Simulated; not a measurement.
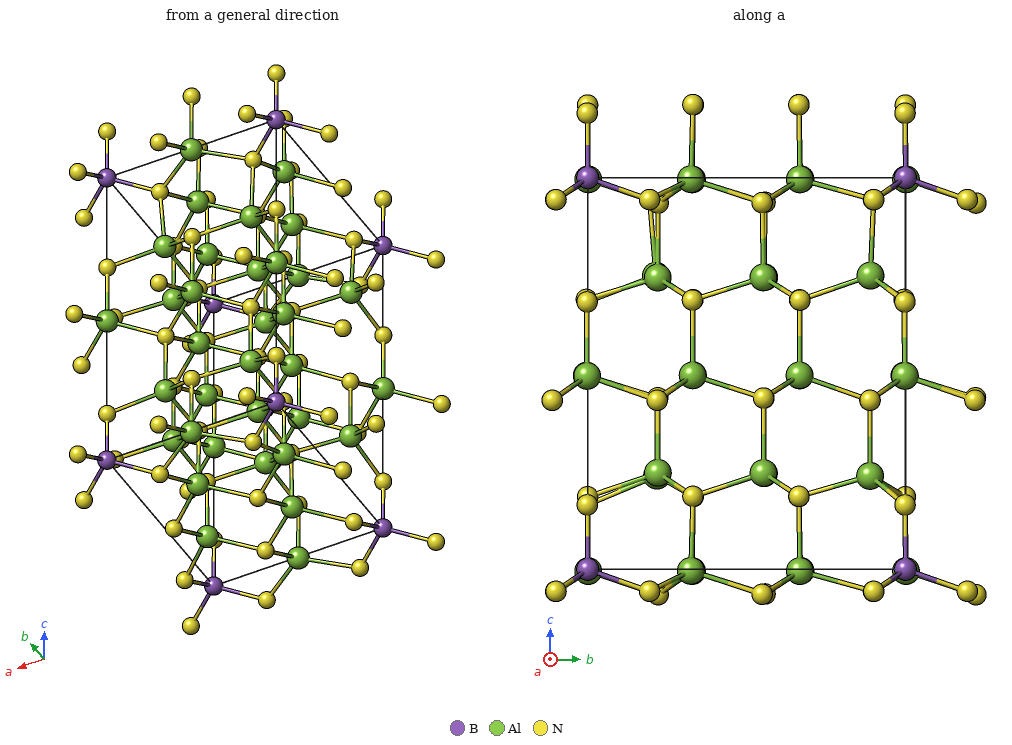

The figure gives a ball-and-stick picture of the atoms, viewed from a general direction and along the a axis. The edges of the cell (the run's own, in a reduced setting) are marked. Some neighbours outside the box are added.

Size of the cell: a = 6.220 Å, b = 8.228 Å, c = 9.960 Å, α = 90.00°, β = 90.00°, γ = 100.89°.

The composition is Al23BN24.

> What is the coordination of Al?

Four N in a distorted tetrahedral arrangement at about 1.9 to 2.0 Å.

> What does the coordination shell of B look like?

Four N in a tetrahedral arrangement at about 1.6 to 1.7 Å.

> What is the topology of the bonding, in broad terms?

The bonds build a three-dimensional framework.

The model was built from a structure as deposited in the Crystallography Open Database, repeated into a supercell with a point defect put in. The atoms were relaxed in a fixed cell with the program, DFT, PBE, plane-wave PAW, scalar-relativistic, frozen cores.

Time and hardware: the run behind this (48 atoms in its input) took 2.5 min on 4 threads of Intel Xeon Platinum 8259CL (Skylake/Cascade Lake), with a peak memory of 2.5 GiB. The host was shared, and the program was a development build.
